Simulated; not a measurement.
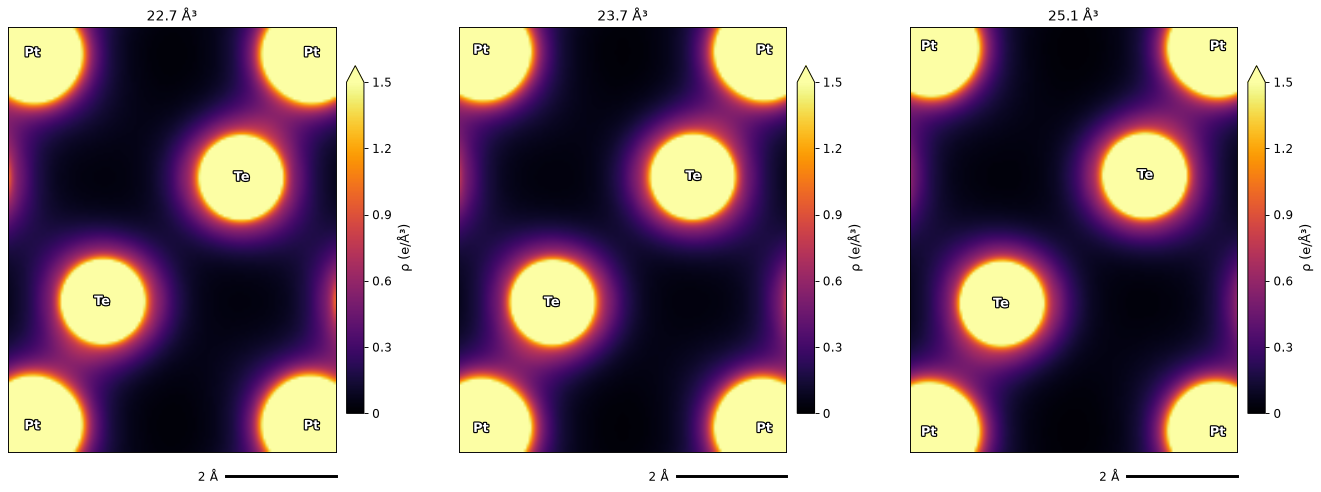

Te2Pt. The valence pseudo-density of cells scaled evenly to different volumes (given per atom above each panel), on the (110) plane of each (indices in the axes of the cell below), at one length scale and on one colour scale.

All numbers below come from an electronic-structure code, Kohn-Sham DFT of a periodic cell, PBE, built-in PAW.

In a PAW calculation such maps are meaningful between the atoms, not at the nuclei.

The largest cell:

```yaml
crystal:
  lattice:
    - [4.06277, 0.00000, 0.00000]
    - [-2.03138, 3.51846, 0.00000]
    - [0.00000, 0.00000, 5.26944]
  atoms:
    - { symbol: Pt, position: [0.00000, 0.00000, 0.00000] }
    - { symbol: Te, position: [0.66667, 0.33333, 0.75000] }
    - { symbol: Te, position: [0.33333, 0.66667, 0.25000] }
```

| volume (Å³/atom) | Te–Pt contact in the plane (Å) | ρ at its midpoint (e/Å³) | pressure (GPa) | 
| --- | --- | --- | --- |
| 22.69 | 2.601 | 0.567 | 18.2 | 
| 23.18 | 2.619 | ? | ? | 
| 23.66 | 2.637 | 0.534 | 11.5 | 
| 25.11 | 2.690 | 0.490 | 3.9 | 

What values belong in the row with question marks?

Over the known rows ln ρ falls by 1.64 per Å of Te–Pt distance (a least-squares line), which gives 0.550 e/Å³ at 2.619 Å; the calculation gives 0.550 e/Å³. For the pressure, a straight line in volume between the neighbouring rows gives 14.8 GPa; the calculation gives 14.6.

Time and hardware: 4 timed runs behind this (PBE single point; inputs of 3 atoms) needed 3.5 to 4.3 s of wall time each, on 2 threads of Intel Xeon at 2.7 GHz. Launch command: `dft run input.yaml --threads 2 --pin off --max-ram 5632MiB --backend cpu --events-out ev --progress --plain --runs-dir out`. The hosts were shared, so the times are rough. The program was a development build.
